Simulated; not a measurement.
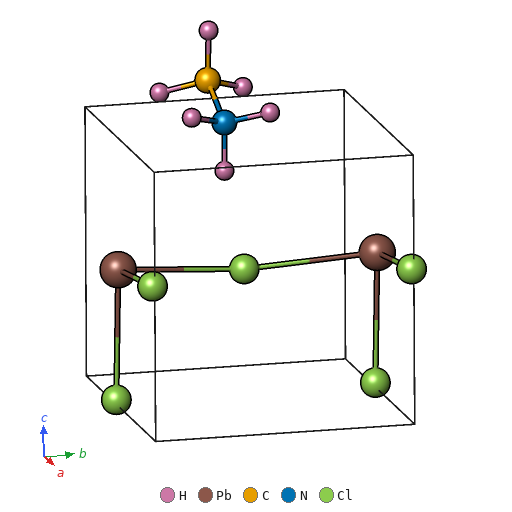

System: H₆PbCNCl₃, space group Pm (No. 6). The picture shows the conventional cell.

Input file:
```
crystal:
  lattice:
    - [5.6384369171, 0.0, 0.0615888403]
    - [0.0, 5.6043289901, 0.0]
    - [0.0602237791, 0.0, 5.7861790402]
  atoms:
    - { symbol: H, position: [0.9197135677, 0.5, 0.76798081] }
    - { symbol: H, position: [0.8070990254, 0.3389870655, 0.0153878503] }
    - { symbol: H, position: [0.8070990254, 0.6610129345, 0.0153878503] }
    - { symbol: H, position: [0.2376813593, 0.3487710602, 1.0050176679] }
    - { symbol: H, position: [0.2376813593, 0.6512289398, 1.0050176679] }
    - { symbol: H, position: [0.1389712393, 0.5, 0.2357011498] }
    - { symbol: Pb, position: [0.4696769549, 0.0, 0.4907023291] }
    - { symbol: C, position: [0.9019570202, 0.5, 0.9572316181] }
    - { symbol: "N", position: [0.1413561988, 0.5, 0.0559071443] }
    - { symbol: Cl, position: [0.432066325, 0.0, 0.9829910727] }
    - { symbol: Cl, position: [0.4177575527, 0.5, 0.5326428108] }
    - { symbol: Cl, position: [0.9672963719, 0.0, 0.4314240288] }
basis:
  ecutwfc: 420
kpoints:
  mp_grid: { grid: [6, 6, 6] }
hamiltonian:
  xc: pbesol
scf:
  occupations: { method: fixed }
output:
  eigenvalues: true
phonons:
  method: dfpt
  dielectric: true
  rigid_motions: translations
```

Launched with:
```bash
dft run input.yaml --threads 4 --pin off --max-ram 12288MiB --backend cpu --events-out ev --progress --plain --runs-dir out
```

Method: harmonic phonon frequencies at the zone centre with atoms at rest in the given cell, without the long-range term of polar modes, the three translations left out, imaginary frequencies are negative; plane waves with PAW datasets, Γ-centred k mesh. Level: PBEsol, no spin polarisation.

- wave cutoff: 420 eV
- k mesh: 6×6×6
- occupations: fixed
- pressure: 0 GPa
- phonon method: linear response

Predict the zone-centre optical phonon frequencies (the three acoustic modes are left out).

No frequency is imaginary, so the structure is stable to these displacements (zone-boundary modes weren't tested here). The highest mode lies at 3221.4 cm⁻¹ (without the field of polar modes).

```tsv
frequency (cm⁻¹)
36.2
54.6
60.1
61.8
62.0
69.5
85.0
92.3
93.6
106.0
121.3
134.5
154.7
161.8
173.7
350.8
885.4
927.8
1015.9
1219.2
1242.5
1381.6
1423.9
1433.3
1482.9
1554.6
1577.4
2982.6
3076.0
3084.1
3107.4
3109.6
3221.4
```

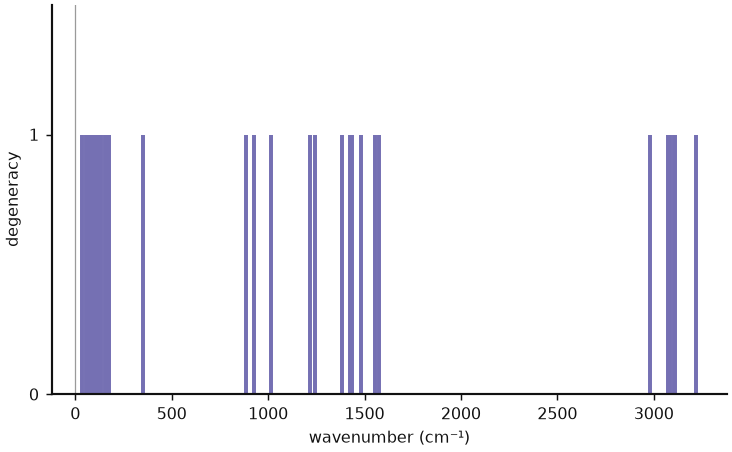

Caveats: response not fully shown to be converged on the k mesh.

Cost: the PBEsol phonon run behind this needed 9.4 min on 4 threads of Arm Neoverse V2, with a peak memory of 3.1 GiB. The host was shared, and the program was a development build.
